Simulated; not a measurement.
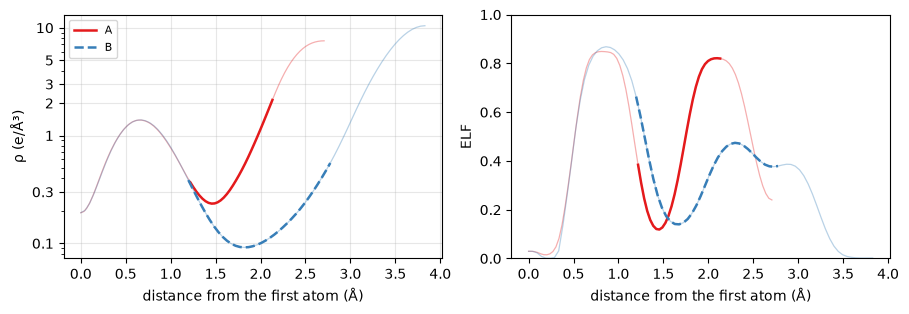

Figure 1: Ba$_{3}$PbO. Valence charge density (pseudo) and electron localisation function along straight lines between neighbouring atoms. Thin, pale parts lie inside the atomic spheres.

Space group Pm-3m.

All numbers below come from DFT PBEsol, scalar-relativistic, plane waves, PAW.

The density is the valence pseudo-density of a PAW calculation; it isn't the true density close to the nuclei.

**Which curve belongs to which contact (Ba–O and Ba–Pb)? The first atom named is at distance zero.**

Curve A: Ba–O (2.71 Å): ρ at the midpoint is about 0.26 e/Å³; the ELF is about 0.15 at the midpoint; no localised pair shows between them. Curve B: Ba–Pb (3.83 Å): ρ is about 0.09 e/Å³ halfway; the ELF is about 0.25 at the midpoint and 0.15 at its lowest between the atoms (no localised pair shows between them).

Run time: a run of the PBEsol cell relaxation behind this (5 atoms in its input) needed 75 s on one thread of Arm Neoverse V1, with a peak memory of 0.48 GiB. The host was shared, and the program was a development build.
